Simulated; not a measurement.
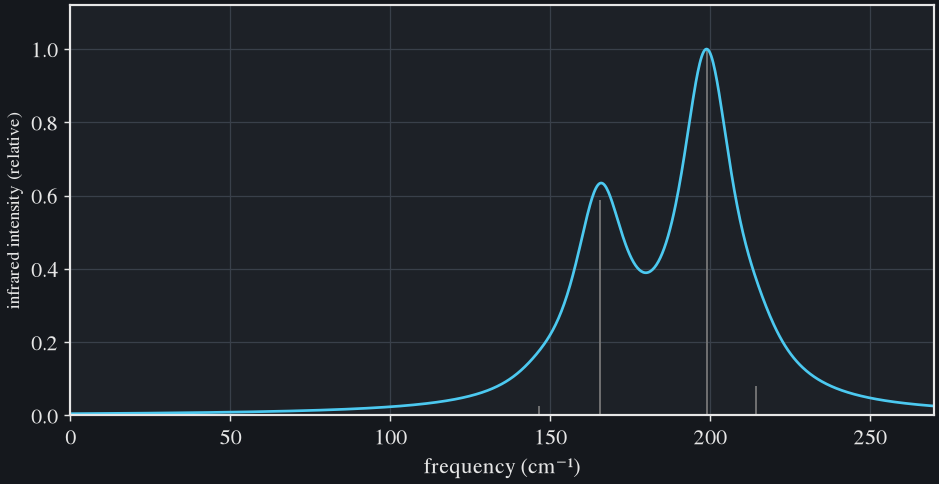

Computed with an electronic-structure code: perturbation theory at the zone centre of a relaxed insulator, optical modes (intensities summed over a level), dielectric tensors and Born charges, a negative frequency is imaginary, spin-unpolarised plane waves. Level: PBEsol.

periodic directions 3; potentials PAW; wave cutoff 420 eV; k mesh 6×6×4.

Starting cell:
```yaml
crystal:
  lattice:
    - [4.11984, 0.00000, 0.00000]
    - [-2.05992, 3.56789, 0.00000]
    - [0.00000, 0.00000, 6.90354]
  atoms:
    - { symbol: Ca, position: [0.00000, 0.00000, 0.00000] }
    - { symbol: Zn, position: [0.33333, 0.66667, 0.63068] }
    - { symbol: Zn, position: [0.66667, 0.33333, 0.36932] }
    - { symbol: As, position: [0.33333, 0.66667, 0.25714] }
    - { symbol: As, position: [0.66667, 0.33333, 0.74286] }
```

**Figure.** Infrared spectrum of the zone-centre phonons for CaZn₂As₂, space group P-3m1 (No. 164). Lines are broadened by Lorentzians of 20 cm⁻¹ full width; the spectrum is scaled to its strongest line. These are zero-field (TO) frequencies; inactive modes don't show.

The strongest infrared line is at 198.9 cm⁻¹, followed by 165.6 (59 % of it) and 214.3 (8 % of it).

Note: empty bands loosely converged; response not fully shown to be converged on the k mesh; reference bands not vouched for.

Run time: the PBEsol phonon run behind this took 1.8 min (wall time) on one NVIDIA H100 GPU, with 2 threads of AMD EPYC 7R13 (Zen 3). The host was shared, so the time is rough. The program was a development build.
